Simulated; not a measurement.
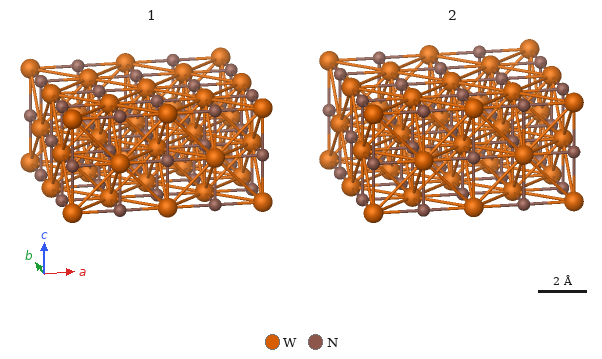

Two geometries of solid WN (set up in Fm-3m) (coarse preliminary run), drawn at one scale. One is the start of a relaxation, the other its converged end. The picture is a ball-and-stick view of the conventional cell (4 times the calculation's cell), repeated 2 × 2 × 1 with one cell outlined, seen slightly off an axis. Lengths and directions refer to the drawn axes.

Method: DFT PBE, scalar-relativistic, plane waves, PAW. (plane-wave cutoff 420 eV; k-point mesh 8 × 8 × 8; occupations gaussian; smearing width 0.1 eV; no spin polarisation; cell and atoms relaxed; force threshold 0.05 eV/Å; at most 80 steps)

> Which geometry has the lower energy?

Structure 2 is the relaxed one. No atom moves by more than 0.005 Å relative to the cell. Cell: a = b = c 4.130 → 4.351 Å (+5.4 %). Volume +17.0 %. Some distances before and after: W–W 2.920 → 3.077 Å, N–W 2.065 → 2.176 Å. The space group stays Fm-3m (No. 225). After 4 accepted moves (6 points after the start) the energy has fallen by 0.637 eV per cell of the calculation. All forces vanish by symmetry, so only the cell relaxes. The pressure goes from 78.90 to 0.05 GPa. At 2 points the geometry stayed and the basis and grid were re-selected for the new cell (energy shift of 19.9 meV per cell of the calculation at most each time).

The PBE cell relaxation behind this (2 atoms in its input) took 6 s (wall time) on one thread of Arm Neoverse V1, with a peak memory of 0.28 GiB. The command was `dft run input.yaml --threads 1 --pin off --max-ram 2560MiB --backend cpu --events-out ev --progress --plain --runs-dir out`. The host was shared with other jobs. The program was a development build.
